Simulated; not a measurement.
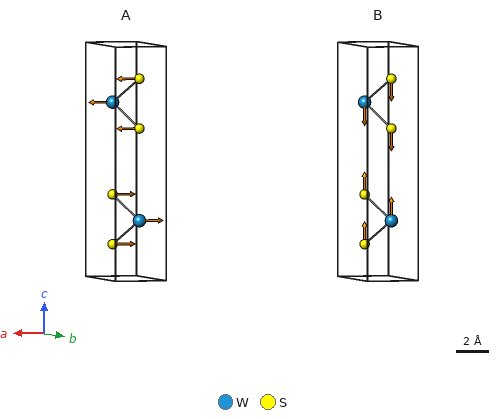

Modes of crystalline WS2, space group P6₃/mmc (No. 194), at the zone centre (one member of each degenerate set). The orange arrows give the relative displacements of the atoms. The picture is a ball-and-stick view of the cell of the calculation, seen from a free direction.

Computed with DFT PBE, scalar-relativistic, plane waves, PAW.

Frequencies are those without the non-analytic (LO–TO) term.

> Which are infrared-active and which Raman-active?

A is E₂g, Raman-active by symmetry (4 cm⁻¹). B is B₁g, silent by symmetry (neither infrared- nor Raman-active) (8 cm⁻¹). The crystal has a centre of inversion, so no mode is both.

Limits of the set-up: without a dispersion correction the spacing of layers or molecules that only dispersion holds together is unreliable.

Timing: a run of the PBE phonon calculation behind this needed 1.8 min (wall time) on 2 threads of Intel Xeon at 2.5 GHz (Skylake/Cascade Lake), with a peak memory of 0.77 GiB. The host was shared, so the time is rough. The program was a development build.
